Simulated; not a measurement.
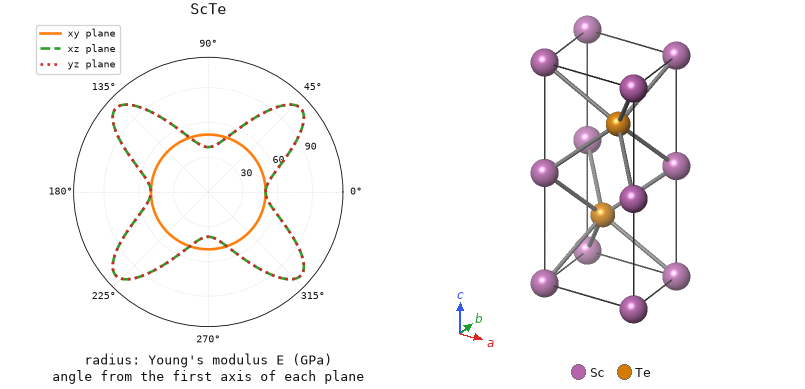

Figure. Young's modulus as a function of direction in the xy, xz and yz planes for ScTe, space group P6_3/mmc (No. 194). The cell is drawn beside the plot.

Over all directions E runs from 39 to 108 GPa, a ratio of 2.8, a strong anisotropy. E is 49 GPa along x, 49 GPa along y and 39 GPa along z, and 100 GPa along the body diagonal x + y + z. The Hill averages are K = 61 GPa and G = 31 GPa, Poisson's ratio 0.28; K/G = 1.97, above Pugh's empirical 1.75, a sign of ductile behaviour in a metal.

Calculation: elastic stress-strain coefficients at zero temperature from small strains of the given cell, Voigt order xx yy zz yz xz xy, Cartesian axes of the cell vectors; plane waves with PAW datasets, Γ-centred k mesh. Level: PBE, no spin polarisation.

wave cutoff 420 eV; k mesh 12×12×8; occupations Fermi–Dirac; smearing width 0.15 eV; ions relaxed; strain amplitude 0.005.

The given structure:
```yaml
crystal:
  lattice:
    - [4.12302, 0.00000, 0.00000]
    - [-2.06151, 3.57064, 0.00000]
    - [0.00000, 0.00000, 7.01346]
  atoms:
    - { symbol: Sc, position: [0.00000, 0.00000, 0.00000] }
    - { symbol: Sc, position: [0.00000, 0.00000, 0.50000] }
    - { symbol: Te, position: [0.33333, 0.66667, 0.25000] }
    - { symbol: Te, position: [0.66667, 0.33333, 0.75000] }
```

Note: metal sensitive to the k mesh.

Input of the run:
```
crystal:
  lattice:
    - [4.1230192219, 0.0, 0.0]
    - [-2.061509611, 3.5706393865, 0.0]
    - [0.0, 0.0, 7.0134604793]
  atoms:
    - { symbol: Sc, position: [0.0, 0.0, 0.0] }
    - { symbol: Sc, position: [0.0, 0.0, 0.5] }
    - { symbol: Te, position: [0.3333333333, 0.6666666667, 0.25] }
    - { symbol: Te, position: [0.6666666667, 0.3333333333, 0.75] }
basis:
  ecutwfc: 420
kpoints:
  mp_grid: { grid: [12, 12, 8] }
hamiltonian:
  xc: pbe
scf:
  occupations: { method: fermi_dirac, width: 0.15 }
output:
  forces: true
  stress: true
  eigenvalues: true
elastic:
  mode: relaxed_ion
  amplitude: 0.005
  stencil: two_point
```

Run as:
```bash
dft run input.yaml --threads 1 --pin off --max-ram 2560MiB --backend cpu --events-out ev --progress --plain --runs-dir out
```

Time and hardware: the PBE elastic-constant run behind this (4 atoms in its input) needed 6.8 min of wall time on one thread of AMD EPYC 9R45 (Zen 5), with a peak memory of 1.2 GiB. The host was shared, so the time is rough. The program was a development build.
